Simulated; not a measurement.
System: Al, space group P6_3/mmc (No. 194).

Structure:
```
CELL_PARAMETERS angstrom
2.81666 0.00000 0.00000
-1.40833 2.43930 0.00000
0.00000 0.00000 4.64448
ATOMIC_POSITIONS crystal
Al 0.66667 0.33333 0.75000
Al 0.33333 0.66667 0.25000
```

One of the inputs:
```
crystal:
  lattice:
    - [2.8166620376, 0.0, 0.0]
    - [-1.4083310188, 2.4393008784, 0.0]
    - [0.0, 0.0, 4.6444755909]
  atoms:
    - { symbol: Al, position: [0.6666666667, 0.3333333333, 0.75] }
    - { symbol: Al, position: [0.3333333333, 0.6666666667, 0.25] }
basis:
  ecutwfc: 420
kpoints:
  mp_grid: { grid: [18, 18, 10] }
hamiltonian:
  xc: lda
scf:
  occupations: { method: fermi_dirac, width: 0.15 }
output:
  eigenvalues: true
phonons:
  method: dfpt
  eigenvectors: true
```

Command:
```bash
dft run input.yaml --threads 1 --pin off --max-ram 3072MiB --backend cpu --events-out ev --progress --plain --runs-dir out
```

Calculation: mode Grüneisen parameters, minus d ln(frequency) over d ln(volume), from cells at 0.98 and 1.02 times the rest volume with shape and atoms relaxed, modes matched by rank; plane waves with PAW datasets, Γ-centred k mesh. Level: LDA, no spin polarisation.

- wave cutoff: 420 eV
- k mesh: 18×18×10
- occupations: Fermi–Dirac
- smearing width: 0.15 eV
- phonon method: linear response
- q mesh: 1×1×1

What does the calculation give for the mode Grüneisen parameters against frequency?

They run from 2.06 to 2.13; none is negative, so every mode shown stiffens under compression.

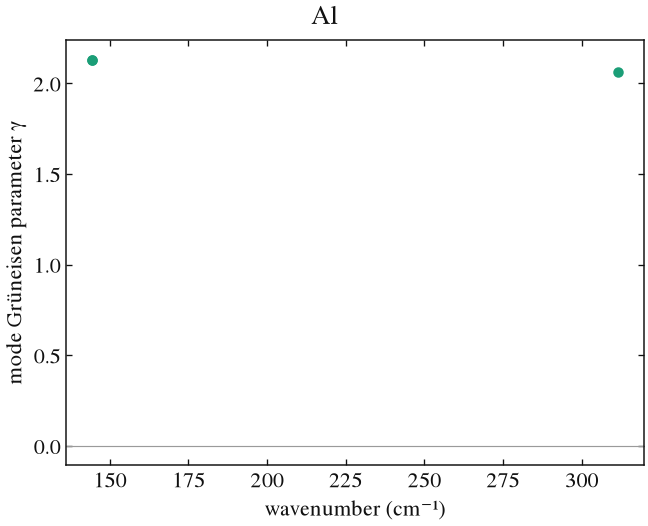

Keep in mind: metal sensitive to the k mesh.

Wall-clock times: LDA fixed-volume relaxation (2 runs, 2 atoms), 4.5 to 5.9 s each; LDA cell relaxation (2 atoms), 8.6 s; LDA phonon run (3 runs), 12 to 13 s each. They ran on one thread of Intel Xeon 6975P-C (Granite Rapids). Each time covers all that its run computed. The hosts were shared, so the times are rough. The program was a development build.
